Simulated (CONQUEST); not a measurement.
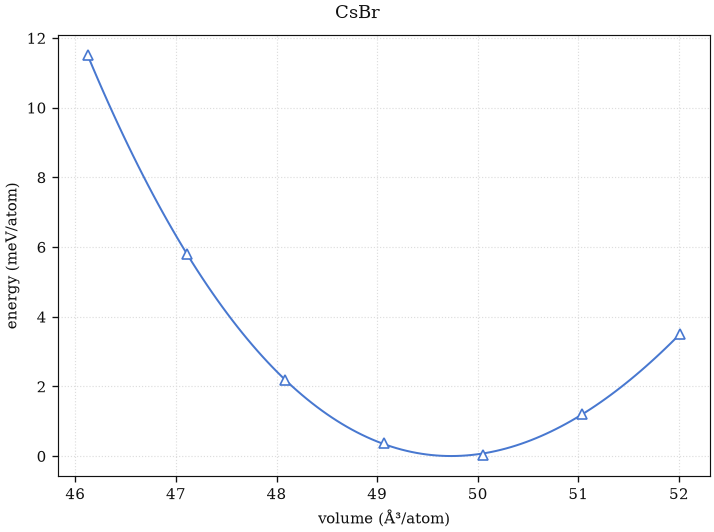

The plot gives the computed energy against volume for CsBr, space group Fm-3m (No. 225).

Structure:
```cif
data_structure
_symmetry_space_group_name_H-M 'P 1'
_symmetry_Int_Tables_number 1
_cell_length_a 5.1775
_cell_length_b 5.1775
_cell_length_c 7.3221
_cell_angle_alpha 90.000
_cell_angle_beta 90.000
_cell_angle_gamma 90.000
_cell_volume 196.28
loop_
_atom_site_label
_atom_site_type_symbol
_atom_site_fract_x
_atom_site_fract_y
_atom_site_fract_z
_atom_site_occupancy
Cs1 Cs 0.00000 0.00000 0.00000 1
Cs2 Cs 0.50000 0.50000 0.50000 1
Br1 Br 0.00000 0.00000 0.50000 1
Br2 Br 0.50000 0.50000 0.00000 1
```

Method: DFT in numerical atomic orbitals with pseudopotentials, no spin polarisation; energies at scaled volumes of the given cell, shape and fractions fixed, counted from the fit's minimum, third-order Birch-Murnaghan fit (CONQUEST 1.3). Level: PBE.

k mesh 5×5×4; occupations Fermi–Dirac; smearing width 0.05 eV; potentials PseudoDojo NC PBE; program settings basis DZP, grid points 60,60,72.

This calculation gives: equilibrium volume 49.73 Å³/atom and bulk modulus 11.9 GPa.

Now Cs is replaced by K on all its sites, which gives KBr in the same structure. The second calculation uses k mesh 6×6×4. How do these quantities change?

The equilibrium volume falls from 49.73 to 37.65 Å³/atom (−24 %) and the bulk modulus rises from 11.9 to 14.0 GPa (+18 %).

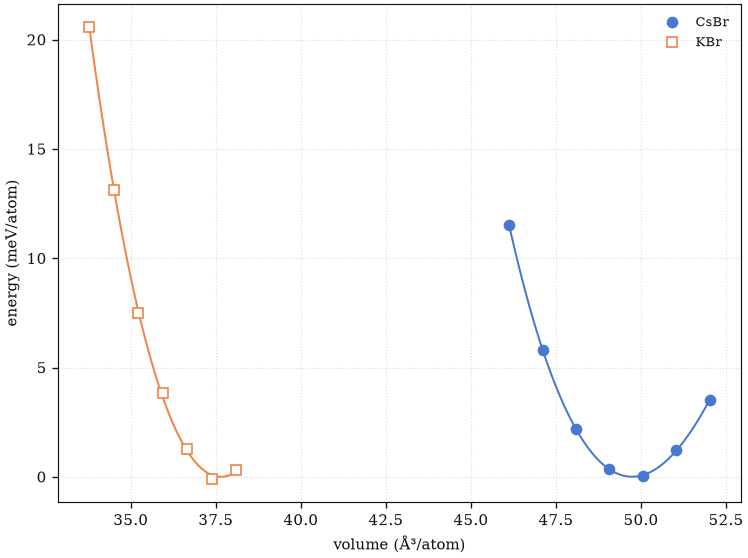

The two results together.

V0 and the bulk modulus come from third-order Birch–Murnaghan fits.

Of two timed runs behind this (PBE equation of state), the shorter needed 6.3 min of wall time and the longer 7.2 min, on one thread of AMD EPYC 9B45 (Zen 5) or Intel Xeon 6975P-C (Granite Rapids). The hosts were shared with other jobs.
